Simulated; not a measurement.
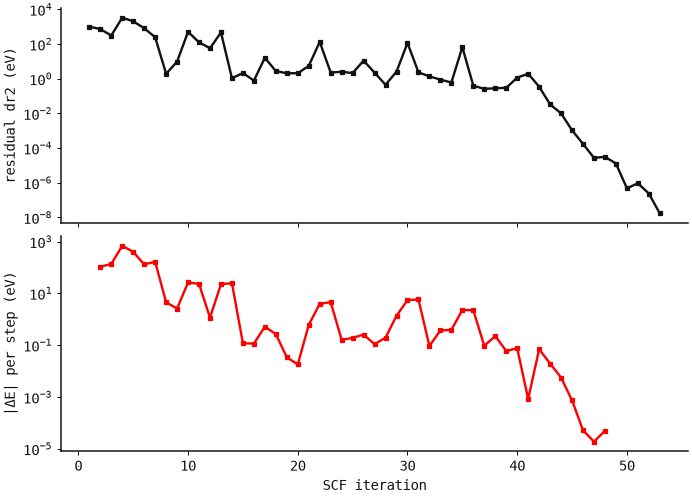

Plot: SCF iterations of a calculation: density residual dr2, step-to-step change of the Harris–Foulkes energy. GdCu5 (P6/mmm, 6 atoms in the cell); the program, DFT, PBE, PAW, plane waves, scalar-relativistic; cutoff 420 eV, 3×3×3 k-mesh, Fermi–Dirac smearing of 0.1 eV, non-collinear spins. Setting under test: opposed moments ↑↑↓↓↓↓ along z. Energy differences below 3 × 10⁻⁶ eV aren't drawn.

It converged, after 53 iterations. The residual falls unevenly and jumps up by a factor of two or more 13 times on the way down, most sharply at step 35 (by a factor of about 100). The program keeps the magnetisation out of the quasi-Newton mixer until iteration 12 and then restarts the mixer with it. The residual starts near 10³ and ends near 2 × 10⁻⁸ eV.

Cost: the run behind this (6 atoms in its input) took 28 s of wall time on 4 threads of Arm Neoverse V2, with a peak memory of 0.83 GiB. The host was shared, so the time is rough. The program was a development build.
